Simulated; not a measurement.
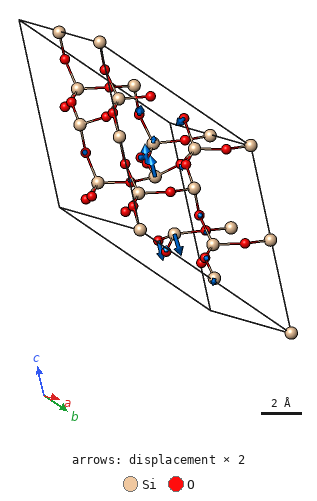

A relaxation of a defect cell of composition Si16O31 (cell charge +2). The starting structure is drawn; blue arrows show the displacements, 2 times their true length.

A ball-and-stick model of the cell of the calculation (origin shifted), seen slightly off an axis.

Case: O vacancy (site d), charge +2, atoms relaxed at the host's cell.

Theory: DFT PBE, scalar-relativistic, plane waves, PAW. Set-up: plane-wave cutoff 420 eV; k-point mesh 2 × 2 × 2; occupations gaussian; smearing width 0.01 eV; no spin polarisation; atoms relaxed in a fixed cell; force threshold 0.025 eV/Å; at most 45 steps.

What did the optimiser do to the structure, and how much energy did it gain?

Answer. The largest moves, 0.60 Å, are those of Si atoms. By element the largest moves are Si 0.60 Å, O 0.54 Å. The cell doesn't change. Near-neighbour distances that change, for instance: O–Si 1.598 → 1.562 Å, O–Si 1.661 → 1.687 Å, O–Si 1.623 → 1.635 Å, O–Si 1.615 → 1.605 Å. Among the angles between lasting bonds that change: Si–O–Si 149.4° → 127.8°, Si–O–Si 157.3° → 143.9°, O–Si–O 109.2° → 101.5°. After 12 accepted moves (13 points after the start) the energy has fallen by 1.925 eV per cell of the calculation. The largest force component goes from 2 to 0.017 eV/Å. The line search rejected the trial step at point 4 of the run, counted from 0. The run took 5 min on 4 threads of Arm Neoverse V1 (shared host), peak memory 3 GiB.

Limits of the set-up: the cell is charged, on a uniform background, and energies carry no finite-size correction.
